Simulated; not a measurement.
**Run report: CuI, band-structure calculation (part 2 of 2)**

CuI (P6₃mc, 4 atoms in the cell); DFT, PBE0, plane waves, PAW, no spin polarisation; cutoff 420 eV, 6×6×4 k-mesh, fixed occupations. The structure derives from an entry of the Crystallography Open Database. The geometry comes from this level: r2SCAN.

Geometry of the input (Å; fractional positions):
```
4.2470  0.0000  0.0000
-2.1235  3.6780  0.0000
0.0000  0.0000  6.9997
Cu 0.3333  0.6667  0.0064
Cu 0.6667  0.3333  0.5064
I  0.3333  0.6667  0.3786
I  0.6667  0.3333  0.8786
```

Output, continued
```
  k-point 0: bands = ["-109.6629", "-109.6629", "-65.5036", "-65.5031", "-65.5013", "-65.5013", "-65.5012", "-65.5012", "-40.7774", "-40.7772", "-40.7743", "-40.7743", "-40.7742", "-40.7742", "-40.7680", "-40.7680", "-40.7678", "-40.7678", "-7.8011", "-7.1547", "1.3542", "2.9627", "3.0047", "3.0047", "3.0924", "3.0924", "4.4048", "4.4048", "4.4981", "4.4981", "4.5335", "6.2300", "6.2300", "7.0264", "7.1099", "7.1099", "10.4792", "11.3194", "14.1321", "14.1321", "14.2426"]
  k-point 1: bands = ["-109.6629", "-109.6629", "-65.5035", "-65.5031", "-65.5013", "-65.5013", "-65.5012", "-65.5012", "-40.7773", "-40.7772", "-40.7743", "-40.7743", "-40.7742", "-40.7742", "-40.7680", "-40.7680", "-40.7679", "-40.7679", "-7.7166", "-7.2612", "1.6131", "2.7566", "3.0119", "3.0119", "3.0732", "3.0732", "4.4238", "4.4238", "4.4910", "4.4910", "4.7319", "6.3195", "6.3477", "6.3477", "6.9686", "6.9686", "11.2322", "11.4331", "13.9971", "14.2152", "14.2152"]
  k-point 2: bands = ["-109.6629", "-109.6629", "-65.5033", "-65.5033", "-65.5013", "-65.5013", "-65.5013", "-65.5013", "-40.7773", "-40.7773", "-40.7743", "-40.7743", "-40.7743", "-40.7743", "-40.7680", "-40.7680", "-40.7680", "-40.7680", "-7.4996", "-7.4996", "2.2104", "2.2104", "3.0367", "3.0367", "3.0367", "3.0367", "4.4631", "4.4631", "4.4631", "4.4631", "5.3398", "5.3398", "6.6468", "6.6468", "6.6468", "6.6468", "11.6635", "11.6635", "14.5285", "14.5285", "14.5285"]
  k-point 20: bands = ["-109.6630", "-109.6630", "-65.5033", "-65.5033", "-65.5011", "-65.5011", "-65.5008", "-65.5008", "-40.7770", "-40.7770", "-40.7742", "-40.7742", "-40.7741", "-40.7741", "-40.7677", "-40.7677", "-40.7677", "-40.7677", "-6.9705", "-6.9705", "1.6609", "1.6609", "2.4709", "2.4709", "3.2563", "3.2563", "4.3658", "4.3658", "4.5404", "4.5404", "4.6815", "4.6815", "4.9815", "4.9815", "5.7265", "5.7265", "12.5232", "12.5232", "14.1272", "14.1272", "15.2891"]
```

File bands.tsv
```
# k_distance	band_0	band_1	band_2	band_3	band_4	band_5	band_6	band_7	band_8	band_9	band_10	band_11	band_12	band_13	band_14	band_15	band_16	band_17	band_18	band_19	band_20	band_21	band_22	band_23	band_24	band_25	band_26	band_27	band_28	band_29	band_30	band_31	band_32	band_33	band_34	band_35	band_36	band_37	band_38	band_39	band_40
# fermi_ev = 7.109872
# lock_threshold_ev = 1e-6
# [0, 0, 0] at k_distance = 0.000000
# [0.5, 0, 0] at k_distance = 0.854165
# [0.3333333333, 0.3333333333, 0] at k_distance = 1.347317
# [0, 0, 0.5] at k_distance = 2.430939
# [0.5, 0, 0.5] at k_distance = 3.285103
# [0.3333333333, 0.3333333333, 0.5] at k_distance = 3.778256
# levels_relative_to = fermi_ev
# free_energy_ev = -28283.311408
# largest_residual_norms_ev = 7.382e-5 7.388e-5 2.118e-4 2.887e-4 2.309e-4 2.276e-4 2.404e-4 2.471e-4 1.646e-4 1.652e-4 1.458e-4 1.314e-4 1.521e-4 1.530e-4 1.493e-4 1.524e-4 1.703e-4 1.708e-4 4.002e-4 6.491e-4 1.278e-3 1.280e-3 9.853e-4 7.249e-4 1.162e-3 1.162e-3 9.691e-4 5.593e-4 9.036e-4 9.291e-4 6.208e-4 9.991e-4 1.001e-3 7.971e-4 9.507e-4 1.010e-3 2.239e-3 1.014e-3 1.307e-3 1.316e-3 1.004e-3
0.000000	-116.772784	-116.772722	-72.613432	-72.612936	-72.611171	-72.611171	-72.611039	-72.611039	-47.887238	-47.887028	-47.884219	-47.884219	-47.884047	-47.884047	-47.877903	-47.877903	-47.877721	-47.877721	-14.911020	-14.264612	-5.755627	-4.147201	-4.105150	-4.105150	-4.017447	-4.017447	-2.705029	-2.705029	-2.611747	-2.611747	-2.576322	-0.879902	-0.879902	-0.083433	0.000000	0.000000	3.369377	4.209531	7.022182	7.022182	7.132755
0.854165	-116.772845	-116.772836	-72.613253	-72.613090	-72.611059	-72.610882	-72.610758	-72.610713	-47.886931	-47.886904	-47.884232	-47.884111	-47.884065	-47.883829	-47.877711	-47.877684	-47.877548	-47.877421	-14.255898	-14.033012	-5.599278	-5.248217	-4.507045	-4.114456	-4.027197	-3.906572	-2.759763	-2.650689	-2.623923	-2.564608	-2.489398	-2.459590	-2.280534	-2.066213	-1.308632	-0.865179	4.685535	5.125992	5.977403	7.524717	8.235576
1.347317	-116.772843	-116.772843	-72.613162	-72.613162	-72.610940	-72.610940	-72.610759	-72.610633	-47.886888	-47.886888	-47.884107	-47.884107	-47.884093	-47.883866	-47.877589	-47.877572	-47.877572	-47.877496	-14.085641	-14.085641	-4.969366	-4.969366	-4.772330	-4.520393	-4.261146	-4.261146	-2.793134	-2.754835	-2.754835	-2.709261	-2.473814	-2.308125	-2.308125	-1.779250	-1.779250	-1.593802	5.113275	6.829389	6.829389	8.600032	8.662185
2.430939	-116.772809	-116.772809	-72.613182	-72.613182	-72.611132	-72.611132	-72.611132	-72.611132	-47.887143	-47.887143	-47.884147	-47.884147	-47.884147	-47.884147	-47.877827	-47.877827	-47.877827	-47.877827	-14.609494	-14.609494	-4.899449	-4.899449	-4.073208	-4.073208	-4.073208	-4.073208	-2.646740	-2.646740	-2.646740	-2.646740	-1.770119	-1.770119	-0.463082	-0.463082	-0.463082	-0.463082	4.553671	4.553671	7.418663	7.418663	7.418663
3.285103	-116.772808	-116.772808	-72.613163	-72.613163	-72.610949	-72.610949	-72.610741	-72.610741	-47.886932	-47.886932	-47.884157	-47.884157	-47.883934	-47.883934	-47.877693	-47.877693	-47.877477	-47.877477	-14.142297	-14.142297	-5.741466	-5.741466	-4.051740	-4.051740	-3.980404	-3.980404	-2.606769	-2.606769	-2.583653	-2.583653	-2.547109	-2.547109	-1.491629	-1.491629	-1.491254	-1.491254	4.561976	4.561976	6.019268	6.019268	9.308475
3.778256	-116.772832	-116.772832	-72.613173	-72.613173	-72.610937	-72.610937	-72.610693	-72.610693	-47.886897	-47.886897	-47.884093	-47.884093	-47.883983	-47.883983	-47.877568	-47.877568	-47.877546	-47.877546	-14.080402	-14.080402	-5.449016	-5.449016	-4.638985	-4.638985	-3.853556	-3.853556	-2.744089	-2.744089	-2.569425	-2.569425	-2.428411	-2.428411	-2.128323	-2.128323	-1.383393	-1.383393	5.413357	5.413357	7.017322	7.017322	8.179275
```

File rho_z.tsv
```
# z_ang	rho[e/angstrom^3]
# format = dft-planar-average/11
# lattice	4.246954816	-0.000000000	0.000000000
# lattice	-2.123477408	3.677970759	0.000000000
# lattice	0.000000000	0.000000000	6.999657645
# sites	4
# site	29	0.000000000	2.451980506	0.044866792
# site	29	2.123477408	1.225990253	3.544695614
# site	53	0.000000000	2.451980506	2.650001401
# site	53	2.123477408	1.225990253	6.149830224
0.000000	1.847991e0
0.145826	1.693090e0
0.291652	1.142200e0
0.437479	6.181933e-1
0.583305	3.091002e-1
0.729131	1.626023e-1
0.874957	9.954779e-2
1.020783	7.646565e-2
1.166610	7.148734e-2
1.312436	7.748308e-2
1.458262	9.334417e-2
1.604088	1.190760e-1
1.749914	1.558090e-1
1.895741	2.044639e-1
2.041567	2.945258e-1
2.187393	4.784111e-1
2.333219	7.360527e-1
2.479045	9.725957e-1
2.624872	1.098785e0
2.770698	1.085409e0
2.916524	9.800028e-1
3.062350	9.135988e-1
3.208176	1.073409e0
3.354003	1.500866e0
3.499829	1.847991e0
3.645655	1.693090e0
3.791481	1.142200e0
3.937307	6.181933e-1
4.083134	3.091002e-1
4.228960	1.626023e-1
4.374786	9.954779e-2
4.520612	7.646565e-2
4.666438	7.148734e-2
4.812265	7.748308e-2
4.958091	9.334417e-2
5.103917	1.190760e-1
5.249743	1.558090e-1
5.395569	2.044639e-1
5.541396	2.945258e-1
5.687222	4.784111e-1
5.833048	7.360527e-1
5.978874	9.725957e-1
6.124700	1.098785e0
6.270527	1.085409e0
6.416353	9.800028e-1
6.562179	9.135988e-1
6.708005	1.073409e0
6.853831	1.500866e0
```

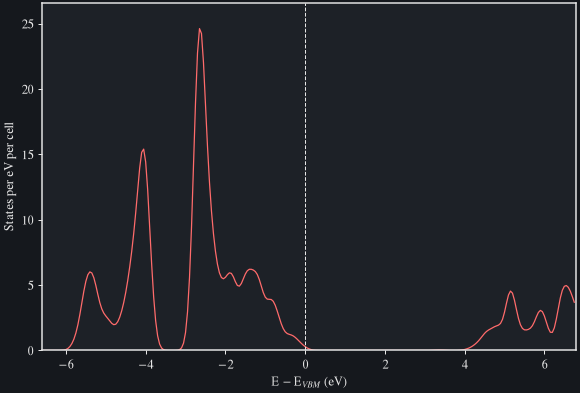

Fig. 1: Density of states (the curve is built from the levels of the k mesh with Gaussians 0.3 eV wide, which also blur the band edges), with energies from the valence-band top. There is a gap of 3.37 eV on the k-point mesh. Small ripples come from the finite k-point mesh.

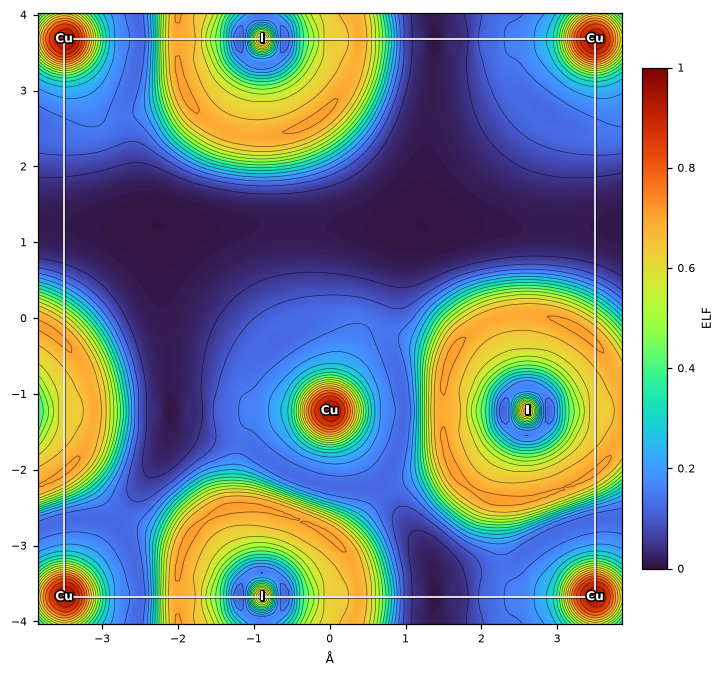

Fig. 2: Electron localisation function on the (110) plane of the conventional cell. Atoms in the plane: Cu and I. Cu–I (2.61 Å): the ELF is about 0.55 at the midpoint. The strong features right at Cu lie inside the PAW spheres (semicore, d or f shells) and say nothing about bonding. The plotted fields are those of the smooth pseudo-waves, so they aren't physical inside the PAW spheres.

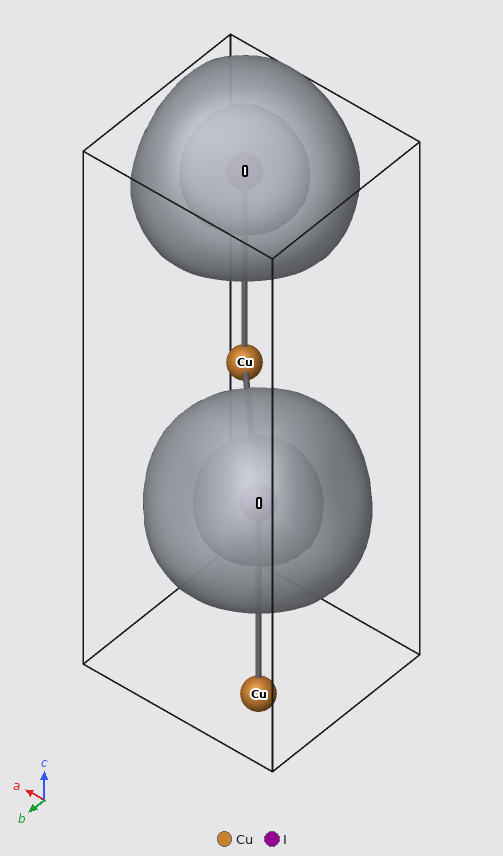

Fig. 3: Isosurface of the electron localisation function at 0.6 (grey), seen at an oblique angle. Only the valence region is drawn (cores and ρ < 0.01 e/Å³ removed). Sticks mark near contacts. The outline is the cell set on symmetry axes. Along the contacts the grid gives the following. Cu–I (2.61 Å): the ELF is about 0.55 at the midpoint.

The PBE0 single point behind this (4 atoms in its input) took 8.1 min of wall time on 2 threads (processor not recorded). Launch command: `dft run input.yaml --threads 2 --pin off --max-ram 2211MiB --backend cpu --events-out ev --progress --plain --runs-dir out`. The program was a development build.
